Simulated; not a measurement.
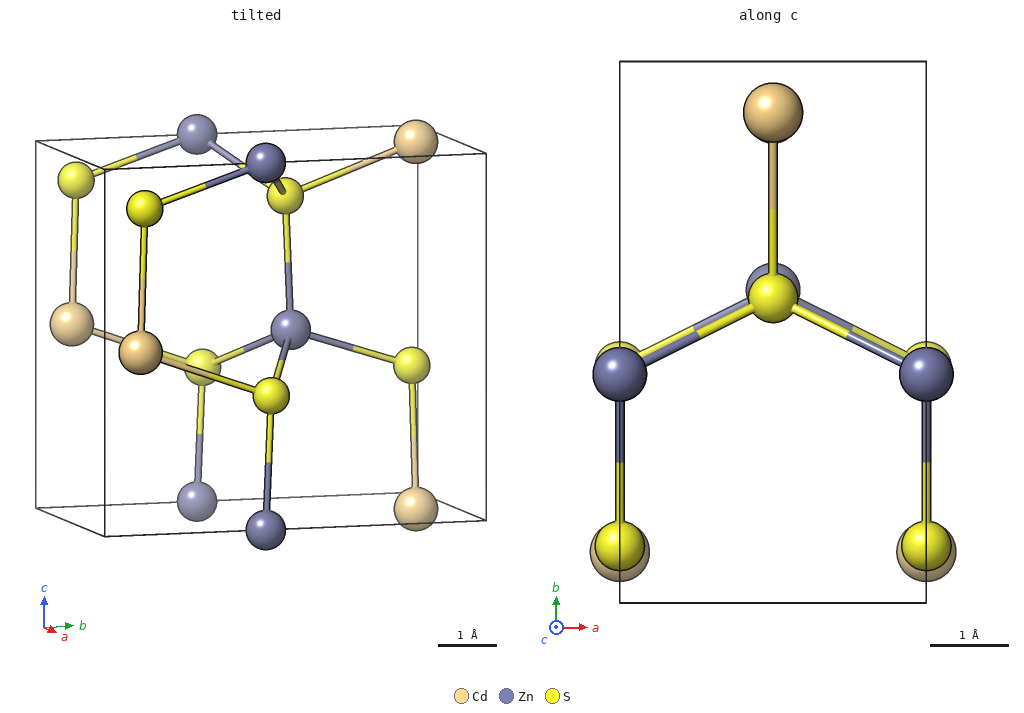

Shown here is a ball-and-stick view of the crystal, taken slightly off an axis and along the c axis. Lines trace the edges of the conventional unit cell.

Unit-cell dimensions: a = 3.95 Å, b = 6.98 Å, c = 6.46 Å, α = 90.00°, β = 90.00°, γ = 90.00°.

Read off the composition.

Answer. ZnCdS$_{2}$. The cell holds 2 Zn, 2 Cd, 4 S, counting shared atoms by their share.

Name the space group.

Answer. Pmn2_1 (No. 31), with Cd on 2a, Zn on 2a, S on 2a and S on 2a.

How many neighbours does Zn have, and of what kind?

Answer. Each Zn has four S in a tetrahedral arrangement at about 2.3 Å.

In how many dimensions do the bonds extend?

Answer. The bonds build a three-dimensional framework.

The initial geometry was a structure listed in the Materials Project, with elements exchanged, so it need not be a known form of the compound. What is shown is the relaxed result from DFT r2SCAN, scalar-relativistic, plane waves, PAW.

Timing: the r2SCAN cell relaxation behind this (8 atoms in its input) took 3.9 min of wall time on one thread of Intel Xeon 6975P-C (Granite Rapids), with a peak memory of 0.96 GiB. The host was shared, so the time is rough. The program was a development build.
